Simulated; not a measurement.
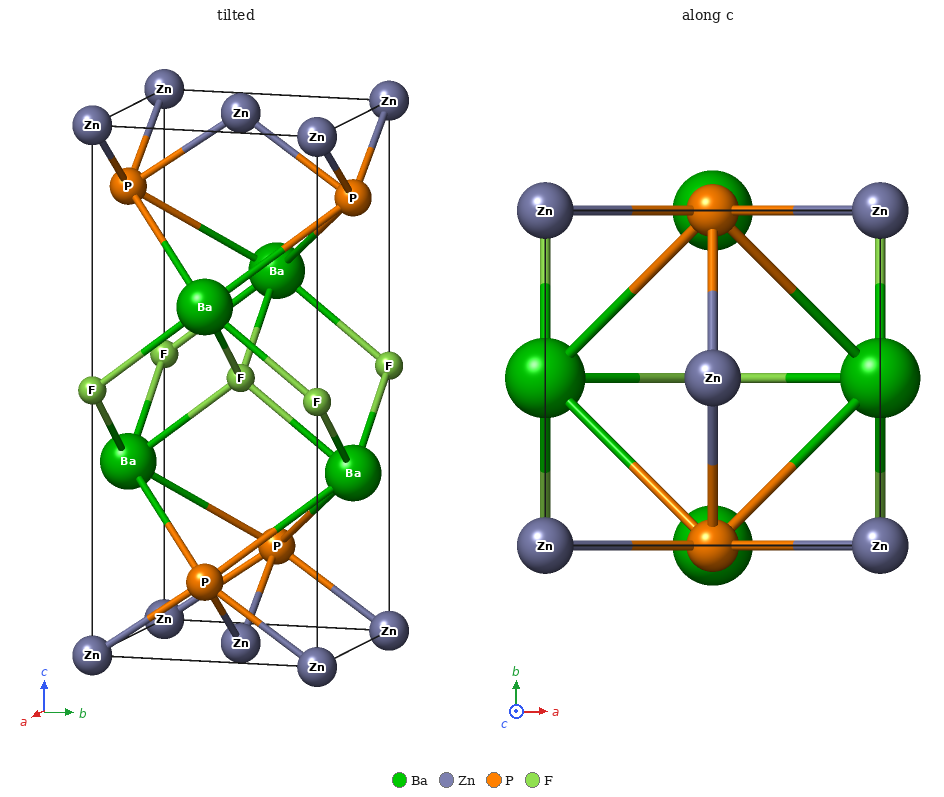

Ball-and-stick representation of a periodic structure, projected slightly off an axis and along the c axis. Thin lines show the conventional unit cell, with boundary atoms drawn in all their periodic places. Cell: a = 4.20 Å, b = 4.20 Å, c = 9.56 Å, α = 90.00°, β = 90.00°, γ = 90.00°.

What is drawn is a measured structure from the Crystallography Open Database, scaled to 103.4 % of the listed volume; it hasn't been relaxed. A calculation with the program used it as input.

Describe the crystal.

Answer. The formula is BaZnPF. The structure has P4/nmm (No. 129) symmetry and a primitive tetragonal lattice. Counting shared atoms by their share gives 2 Ba, 2 Zn, 2 P, 2 F, or 8 atoms. Each Ba has four P and four F (about 3.4 Å to P, 2.6 Å to F). Each Zn has four P in a tetrahedral arrangement at about 2.5 Å. About every P there are four Ba and four Zn (about 3.4 Å to Ba, 2.5 Å to Zn). About every F there are four Ba in a tetrahedral arrangement at about 2.6 Å. With all bonds counted the structure is a three-dimensional framework. Leaving out the bonds to Ba, what remains is ZnP layers parallel to (001).

Setup: unnamed code, DFT, PAW plane waves, HSE06; plane-wave cutoff 420 eV, a 3×3×1 grid in reciprocal space, Gaussian smearing of 0.02 eV, no spin polarisation.

Does it come out as a metal, or with a gap?

Answer. A semiconductor at this level, with a gap of 1.26 eV on the k-mesh.

State the Bader charges by element.

Answer. Ba +1.59 e; Zn +0.67 e; P -1.39 e; F -0.86 e.

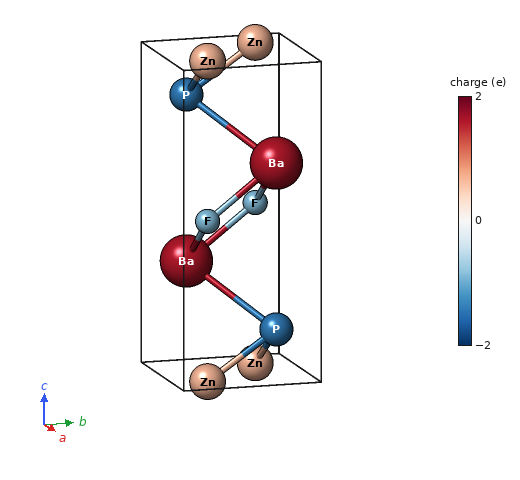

The atoms coloured by those charges. The run's cell of 8 atoms is drawn, so axes and origin can differ from the first picture.

Do the forces and the stress vanish for this geometry?

Answer. No. The largest force is 0.17 eV/Å, on P. The pressure is -1.8 GPa, so the cell would contract.

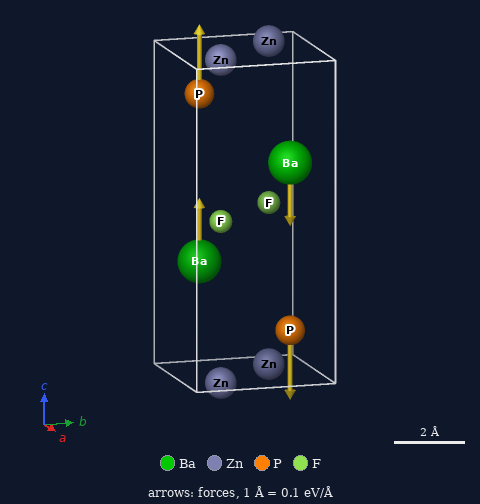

The forces as arrows. The run's cell of 8 atoms is drawn, so axes and origin can differ from the first picture.

The run behind this (8 atoms in its input) needed 84 s of wall time on 2 threads (processor not recorded). The program was a development build.
